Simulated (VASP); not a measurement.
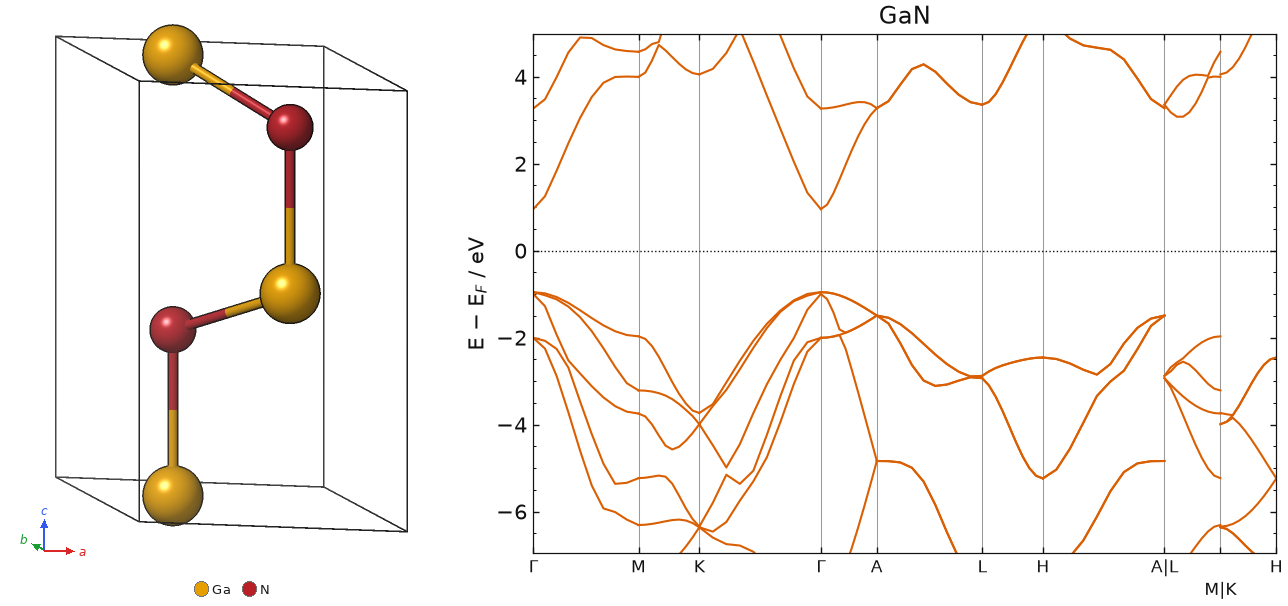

Band structure, beside the structure. Energies are counted from the Fermi level, put mid-gap where there is a gap.

Calculation on wurtzite GaN, space group P6_3mc (No. 186), 4 atoms in the cell; a = 3.181 Å, c = 5.181 Å (hexagonal axes).

Computed with VASP: PBEsol, VASP PAW PBE potentials, release 64 (Ga_d, N), no spin polarisation, no spin-orbit coupling, 12×12×6 k mesh, 520 eV cutoff, Gaussian smearing of 0.02 eV.

**Read off the fundamental gap and say whether it is direct.**

The material is gapped. The gap along this path is 1.91 eV and direct: both edges lie at Γ.

**What are the direct gaps at K, A and L?**

The direct gaps are 7.79 eV at K, 4.77 eV at A and 6.24 eV at L.

The PAW data sets were made with another functional. LDA, GGA and most meta-GGA functionals understate gaps. The cell was derived from a database entry in an earlier step, so it needn't be the measured one.

The PBEsol band structure behind this (4 atoms in its input) needed 3 min on one MPI rank of Intel Xeon Platinum 8559C (Emerald Rapids). Launch command: `mpirun -np 1 vasp_std > vasp.out`. The host was shared with other jobs, which can slow a run.
